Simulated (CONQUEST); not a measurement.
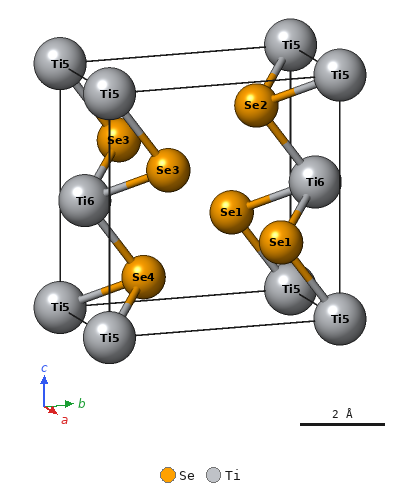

Figure 1. The structure as given in the input (ball-and-stick view of the cell of the calculation, seen slightly off an axis; atoms are numbered from 1 in the order of the input). An atom can appear more than once, as a periodic image.

**Single-point calculation at one volume of an equation of state of TiSe$_{2}$**

TiSe$_{2}$ (P-3m1, 6 atoms in the cell), computed with Kohn-Sham DFT of a periodic cell, PBEsol, PseudoDojo NC PBEsol, no spin polarisation (CONQUEST 1.3).

The structure derives from an entry of the Crystallography Open Database. It belongs to a series of runs on one base structure; here: volume scaled by 0.94.

**Log**
```
Simulation cell dimensions:     6.5457 a0 x    11.1143 a0 x    11.3374 a0

      Atomic coordinates (a0)
         Atom         X         Y         Z  Species
            1    0.0000    8.2779    3.7791        1
            2    3.2728    8.2779    9.4479        1
            3    0.0000    2.8364    7.5583        1
            4    3.2728    2.8364    1.8896        1
            5    0.0000    0.0000    0.0000        2
            6    3.2728    0.0000    5.6687        2

         Monkhorst-Pack mesh:   8 x   5 x   5 gamma-centred
        This calculation includes non-local pseudopotentials,
         with a maximum core radius of      8.22691935

    Job title: TiSe2
    Job to be run: static calculation

    Ground state search:
      Support functions represented with PAO basis
      1:1 PAO to SF mapping
      Non-spin-polarised electrons
      Solving for the K matrix using diagonalisation
      Using Fermi-Dirac smearing

    Integration grid size:     40 x   64 x   64

    Integration grid spacing:  0.164 a0 x 0.174 a0 x 0.177 a0

    Number of species:  2
    --------------------------------------------------------
    |   #  mass (au)  Charge (e)  SF Rad (a0)  NSF  Label  |
    --------------------------------------------------------
    |   1     78.960      16.000        6.554   18  Se     |
    |   2     47.880      12.000        8.503   19  Ti     |
    --------------------------------------------------------
          SCF tolerance:                 0.00000100
          SCF iterations:               100

    LibXC version:  6. 2. 2
    Using the GGA functional Perdew, Burke & Ernzerhof SOL
    Using the GGA functional Perdew, Burke & Ernzerhof SOL

           radial cut-off to be used is taken to be max PAO cut-off radius for this species:    6.366323

           greatest ang. mom. for making density from PAOs:  2

           radial cut-off to be used is taken to be max PAO cut-off radius for this species:    8.226919

           greatest ang. mom. for making density from PAOs:  2
    Minimum blocs/proc is     2560. Maximum blocs/proc is     2560
    set_atom_dens: In set_atomic_density, electrons :      88.000000000000
 matrix_size & matrix_size_padH =          110         110

    Screened ion int: energy:    -459.933049461495 Ha

    new_SC_potl: Starting.  Tolerance:  0.10000E-05

    PulayMixSC: Starting Pulay mixing, A_up =  0.500 A_dn =  0.500
    PulayMixSC: Spin non-polarised calculation.
          Harris-Foulkes Energy            :      -603.243257344061021 Ha
          GroundState Energy (E-(1/2)TS)   :      -603.243466035312849 Ha
          Free Energy (E-TS)               :      -603.243674726564677 Ha
          DFT Total Energy                 :      -603.197266256430567 Ha
          Total number of electrons        :        87.999999999999375
    PulayMixSC: Pulay iteration     1 residual:              0.14327E-02
          Harris-Foulkes Energy            :      -603.244169780461903 Ha
          GroundState Energy (E-(1/2)TS)   :      -603.244503839129266 Ha
          Free Energy (E-TS)               :      -603.244837897796742 Ha
          DFT Total Energy                 :      -603.079651328103864 Ha
          Total number of electrons        :        88.000028210956955
    PulayMixSC: Pulay iteration     2 residual:              0.15519E-02
          Harris-Foulkes Energy            :      -603.244950813303717 Ha
          GroundState Energy (E-(1/2)TS)   :      -603.245123501526109 Ha
          Free Energy (E-TS)               :      -603.245296189748615 Ha
          DFT Total Energy                 :      -603.106108982805836 Ha
          Total number of electrons        :        88.000035971144300
    PulayMixSC: Pulay iteration     3 residual:              0.13150E-02
          Harris-Foulkes Energy            :      -603.228744667496130 Ha
          GroundState Energy (E-(1/2)TS)   :      -603.228968937658351 Ha
          Free Energy (E-TS)               :      -603.229193207820572 Ha
          DFT Total Energy                 :      -603.204248241313962 Ha
          Total number of electrons        :        88.000052411156588
    PulayMixSC: Pulay iteration     4 residual:              0.50788E-03
          Harris-Foulkes Energy            :      -603.225631641663995 Ha
          GroundState Energy (E-(1/2)TS)   :      -603.225846123851966 Ha
          Free Energy (E-TS)               :      -603.226060606039937 Ha
          DFT Total Energy                 :      -603.225625501446530 Ha
          Total number of electrons        :        88.000058891769768
    PulayMixSC: Pulay iteration     5 residual:              0.19001E-04
          Harris-Foulkes Energy            :      -603.225629307894678 Ha
          GroundState Energy (E-(1/2)TS)   :      -603.225844040887068 Ha
          Free Energy (E-TS)               :      -603.226058773879345 Ha
          DFT Total Energy                 :      -603.225626755306621 Ha
          Total number of electrons        :        88.000059236989657
    PulayMixSC: Pulay iteration     6 residual:              0.84487E-05
          Harris-Foulkes Energy            :      -603.225629215814024 Ha
          GroundState Energy (E-(1/2)TS)   :      -603.225844136669934 Ha
          Free Energy (E-TS)               :      -603.226059057525958 Ha
          DFT Total Energy                 :      -603.225629213147386 Ha
          Total number of electrons        :        88.000057895521778
    PulayMixSC: Pulay iteration     7 residual:              0.47421E-06
    PulayMixSC: Reached SCF tolerance of  0.47421E-06 after      7 iterations
      | Number of electrons      =        88.000058
      |* band energy as 2Tr[K.H] =      -118.089313557525358 Ha
      |  screened ion-ion energy =      -459.933049461495386 Ha
      |  Ha correction           =         0.806790029804542 Ha
      |  XC correction           =       -26.010052281006732 Ha
      | GS Energy as E-(1/2)TS   =      -603.225844136669934 Ha
      | Free Energy as E-TS      =      -603.226059057525958 Ha
      |* Harris-Foulkes energy   =      -603.225629215814024 Ha
      |* DFT total energy        =      -603.225629213147386 Ha
      |  estimated accuracy      =        -0.000000002666638 Ha

    force: Forces on atoms (Ha/a0)
    force:  Atom   X              Y              Z
    force:     1  -0.0000000000  -0.0155849761   0.0002246715
    force:     2  -0.0000000000  -0.0155849761   0.0002246715
    force:     3  -0.0000000000   0.0155849761  -0.0002246715
    force:     4  -0.0000000000   0.0155849761  -0.0002246715
    force:     5  -0.0000000000   0.0000000000  -0.0000000000
    force:     6  -0.0000000000   0.0000000000   0.0000000000

    force: Maximum force :        0.01558498(Ha/a0) on atom         3 in y direction
    force: Force Residual:        0.01272640 Ha/a0
    force: Total stress:         -4.47989395     0.00000000     0.00000000 GPa
                             0.00000000    -5.93808715    -0.01874941
                             0.00000000    -0.01874941    -4.23424588
    force: Average pressure:      4.88407566 GPa

    force: Finished force
    get_E_and_F: Change in energy during last step of electronic optimisation:  0.92081E-07

    BIBLIOGRAPHY: Please consider citing the following references in the conquest.bib file

    CONQUEST:         Bowler2002pt, Miyazaki2004, Nakata2020
    Basis:            Bowler2019
    DM:               Bowler:2006xr
    Pseudopotentials: Hamann2013, Bowler2019
    XC references from LibXC:
```

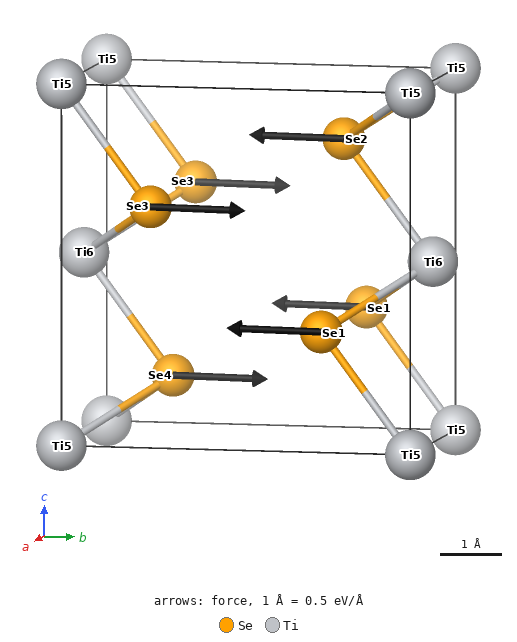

Figure 2. Forces on the atoms as black arrows (ball-and-stick view of the cell of the calculation, seen slightly off an axis; atoms are numbered from 1 in the order of the input). The largest act on all 4 Se atoms (0.80 eV/Å). The geometry is not a stationary point of this energy.

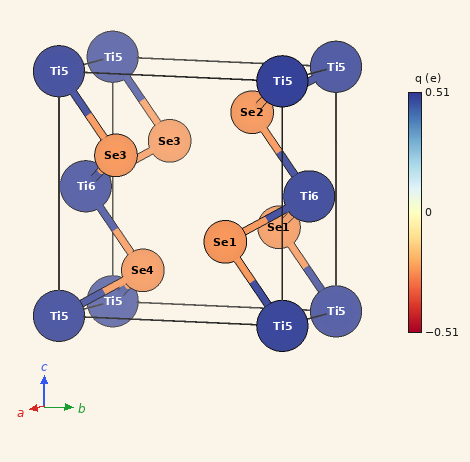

Figure 3. Mulliken charges, as the colour of each atom (ball-and-stick view of the cell of the calculation, seen slightly off an axis; atoms are numbered from 1 in the order of the input; Mulliken charges depend strongly on the basis). By element: Se −0.24 and Ti +0.49 e.

This output came from the following input.

**Input**
```
IO.Title TiSe2
IO.Coordinates coords.dat
IO.FractionalAtomicCoords T
IO.Iprint 2
IO.Iprint_init 1
General.NumberOfSpecies 2
General.PseudopotentialType hamann
AtomMove.TypeOfRun static
AtomMove.FullStress T
Grid.PointsAlongX 40
Grid.PointsAlongY 64
Grid.PointsAlongZ 64
DM.SolutionMethod diagon
Diag.MPMesh T
Diag.GammaCentred T
Diag.MPMeshX 8
Diag.MPMeshY 5
Diag.MPMeshZ 5
Diag.kT 0.00183747
minE.SCTolerance 1e-6
SC.MaxIters 100
IO.AtomChargeOutput T
%block ChemicalSpeciesLabel
1 78.960 Se
2 47.880 Ti
%endblock
```

Launched with:
```bash
OMP_NUM_THREADS=1 Conquest
```

**Key numbers**

| quantity | value |
| --- | --- |
| outcome | converged |
| space group (tolerance 0.01 Å) | P-3m1 (164) |
| electrons treated | 88 |
| free energy | −16414.6173 eV |
| gap on the k-point mesh | none (metallic) |
| pressure | 4.88 GPa |
| largest force (length of the vector) | 0.801 eV/Å |
| hardware | 1 thread of Intel Xeon @ 2.50GHz (Skylake/Cascade Lake), 32 GiB of memory available, shared host |
| wall time | 2.9 min |
| peak memory | 1.4 GiB |
